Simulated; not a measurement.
```
La Bi
1.0
     6.56500    0.00000    0.00000
     0.00000    6.56500    0.00000
     0.00000    0.00000    6.56500
La Bi
4 4
Cartesian
  0.0000 0.0000 0.0000
  3.2825 3.2825 0.0000
  3.2825 0.0000 3.2825
  0.0000 3.2825 3.2825
  3.2825 0.0000 0.0000
  0.0000 3.2825 0.0000
  0.0000 0.0000 3.2825
  3.2825 3.2825 3.2825
```

Space group Fm-3m; the calculation finds a residual pressure of about 2 GPa at this fixed cell.

Theory: DFT PBE, scalar-relativistic, plane waves, PAW.

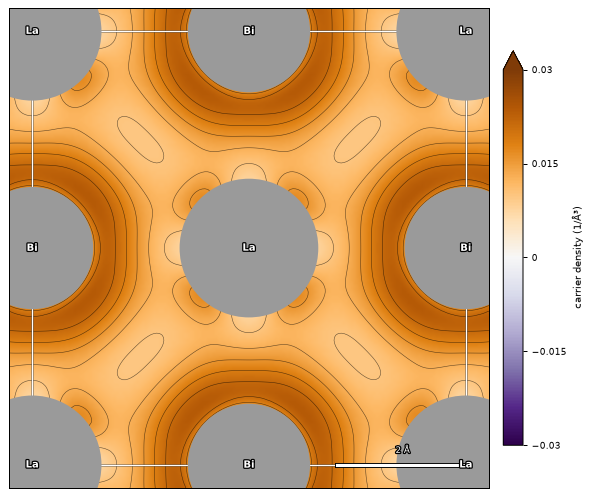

LaBi. Where the hole sits when 0.1 electron is taken from the 2-atom cell of the calculation (uniform compensating background, atoms fixed); the change of density for each carrier, counted positive where the carrier is: a map on the (001) plane of the conventional cell, with grey discs over the atomic cores. Cores are masked to 1.0 Å (La) and 0.9 Å (Bi).

The plotted fields are those of the smooth pseudo-waves, so they aren't physical inside the PAW spheres.

Describe the change of density.

The hole is spread through the whole cell, and no element is preferred much beyond its share of the volume; the electrons' screening of the uniform background evens it out. Over the whole cell, outside the cores, it is densest 1.2 Å from a bismuth nucleus. The counter-flow of charge adds up to under 0.1 e for each carrier. These are shares of the net change, screening included; the states that take the carrier can be more concentrated.

Timing: two timed runs behind this (inputs of 2 atoms) took 12 s of wall time each, on one thread of Arm Neoverse V1. Launch command: `dft run input.yaml --threads 1 --pin off --max-ram 2560MiB --backend cpu --events-out ev --progress --plain --runs-dir out`. The hosts were shared, and the program was a development build.
